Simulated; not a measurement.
Input file:

```
crystal:
  lattice:
    - [3.7457519663, 0.0, 0.0]
    - [-1.8728759831, 3.2439163591, 0.0]
    - [0.0, 0.0, 44.4653039474]
  atoms:
    - { symbol: Se, position: [0.6666666667, 0.3333333333, 0.3959666885] }
    - { symbol: Zr, position: [0.0, 0.0, 0.4319085176] }
    - { symbol: Se, position: [0.3333333333, 0.6666666667, 0.4677628821] }
    - { symbol: Se, position: [0.6666666667, 0.3333333333, 0.5322371179] }
    - { symbol: Zr, position: [0.0, 0.0, 0.5680914824] }
    - { symbol: Se, position: [0.3333333333, 0.6666666667, 0.6040333115] }
  periodic: [true, true, false]
basis:
  ecutwfc: 420
kpoints:
  mp_grid: { grid: [6, 6, 1] }
  band_path:
    path:
      - [0.0, 0.0, 0.0]
      - [0.5, 0.0, 0.0]
      - [0.3333333333, 0.3333333333, 0.0]
      - [0.0, 0.5, 0.0]
    npoints: 1
hamiltonian:
  xc: hse06
scf:
  occupations: { method: gaussian, width: 0.01 }
  n_extra_bands: 6
output:
  eigenvalues: true
  write_density: true
  write_potential: true
  elf: true
  volumetric_format: npy
```

Run with:

```sh
dft run input.yaml --threads 4 --pin off --max-ram 10240MiB --backend cpu --events-out ev --progress --plain --runs-dir out
```

These are results of DFT HSE06, scalar-relativistic, plane waves, PAW, not measurements.

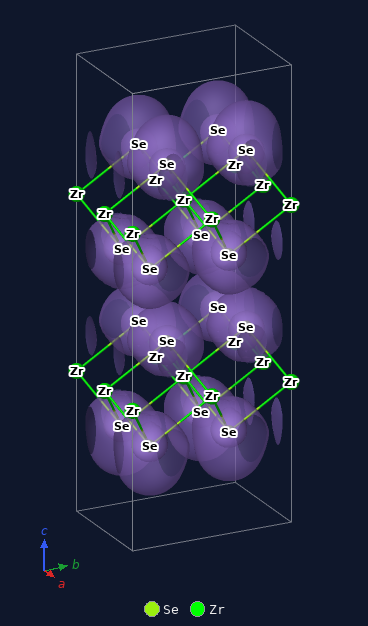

ZrSe2 (slab). Isosurface of the electron localisation function at 0.7 (purple), seen slightly off an axis. Core shells and regions of very low density are left out. Sticks mark near contacts.

Core electrons are frozen (PAW), and the valence fields are smoothed inside the atomic spheres.

Q: Where are the electrons localised?

A: The surface consists of four regions wrapped around Se (the valence shell of each), counted in one cell of 6 atoms. Counts are for one cell; the picture repeats the cell along the surface.

Values along the shortest contacts:
Zr–Se (2.69 Å): the ELF is about 0.45 at the midpoint.

Time and hardware: the run behind this (6 atoms in its input) took 7 min on 4 threads of Intel Xeon at 2.7 GHz, with a peak memory of 9 GiB. The host was shared with other jobs. The program was a development build.
